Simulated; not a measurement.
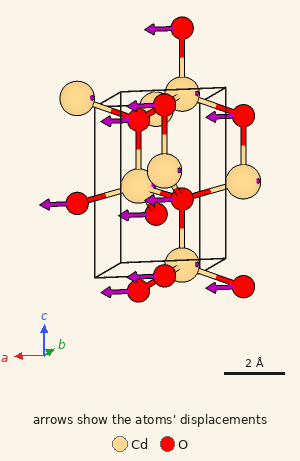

Lattice vibrations of a crystal of CdO, at the zone centre. The optical levels lie at 56 (×2), 160, 290, 322 (×2), 347 (×2), 418 cm⁻¹. One mode is drawn. Displacements are drawn as purple arrows; their common scale and sign are arbitrary. A ball-and-stick model of the cell of the calculation, seen from a free direction.

Theory: DFT PBE, scalar-relativistic, plane waves, PAW. Settings: plane-wave cutoff 420 eV; k-point mesh 12 × 12 × 8; occupations fermi dirac; smearing width 0.15 eV; no spin polarisation.

The frequencies depend somewhat on the k-mesh and the smearing.

Q: Which of these frequencies is the drawn mode's?

A: The level at 322 cm⁻¹. This is the E₁ mode (doubly degenerate; one member of the set is drawn), optical level 4 of 6, counted from below, infrared- and Raman-active by symmetry. The O sublattice moves against the Cd sublattice, along a; it stretches short Cd–O bonds (2.22 Å); the kinetic energy is shared as O 88 %, Cd 12 %. In this calculation the crystal has no gap, so free carriers would screen its infrared response.

Timing: a run of the PBE phonon calculation behind this took 13 min of wall time on one thread of Arm Neoverse V1, with a peak memory of 1.6 GiB. Command: `dft run input.yaml --threads 1 --pin off --max-ram 2560MiB --backend cpu --events-out ev --progress --plain --runs-dir out`. The host was shared, so the time is rough. The program was a development build.
